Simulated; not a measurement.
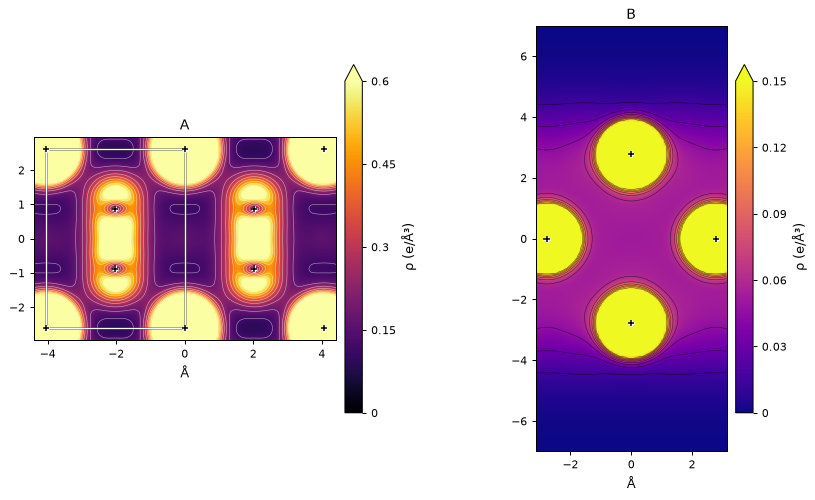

The valence electron density of 2 systems, each on a plane through atoms (crosses mark nuclei in the plane).

Computed with an electronic-structure code, DFT r2SCAN, scalar-relativistic, plane waves, PAW.

System 1: AgB2, the (110) plane of the conventional cell. Space group P6/mmm; computed without spin polarisation.

```cif
data_structure
_symmetry_space_group_name_H-M 'P 1'
_symmetry_Int_Tables_number 1
_cell_length_a 3.0223
_cell_length_b 3.0223
_cell_length_c 4.0580
_cell_angle_alpha 90.000
_cell_angle_beta 90.000
_cell_angle_gamma 120.000
_cell_volume 32.10
loop_
_atom_site_label
_atom_site_type_symbol
_atom_site_fract_x
_atom_site_fract_y
_atom_site_fract_z
_atom_site_occupancy
Ag1 Ag 0.00000 0.00000 0.00000 1
B1 B 0.33333 0.66667 0.50000 1
B2 B 0.66667 0.33333 0.50000 1
```

System 2: Ca (slab), the (11̄0) plane of the calculation cell, a cut from vacuum to vacuum. Changed on purpose from its base cell (repeats removed: 1).

```cif
data_structure
_symmetry_space_group_name_H-M 'P 1'
_symmetry_Int_Tables_number 1
_cell_length_a 3.9377
_cell_length_b 3.9377
_cell_length_c 20.5688
_cell_angle_alpha 90.000
_cell_angle_beta 90.000
_cell_angle_gamma 90.000
_cell_volume 318.94
loop_
_atom_site_label
_atom_site_type_symbol
_atom_site_fract_x
_atom_site_fract_y
_atom_site_fract_z
_atom_site_occupancy
Ca1 Ca 0.50000 0.50000 0.36463 1
Ca2 Ca 0.00000 0.00000 0.50000 1
Ca3 Ca 0.50000 0.50000 0.63537 1
```

Match each panel to its system.

Answer. Panel A is system 1, AgB2: the plane holds Ag and B. B–B (1.74 Å): the density is about 0.9 e/Å³ at the midpoint. Panel B is system 2, Ca: the plane holds Ca. Ca–Ca (3.94 Å): ρ at the midpoint is about 0.05 e/Å³.

Of two timed runs behind this (r2SCAN single point; inputs of 3 atoms), the shorter took 25 s of wall time and the longer 53 s, on one thread (processor not recorded). Launch command of the longer: `dft run input.yaml --threads 1 --pin off --max-ram 2560MiB --backend cpu --events-out ev --progress --plain --runs-dir out`. The program was a development build.
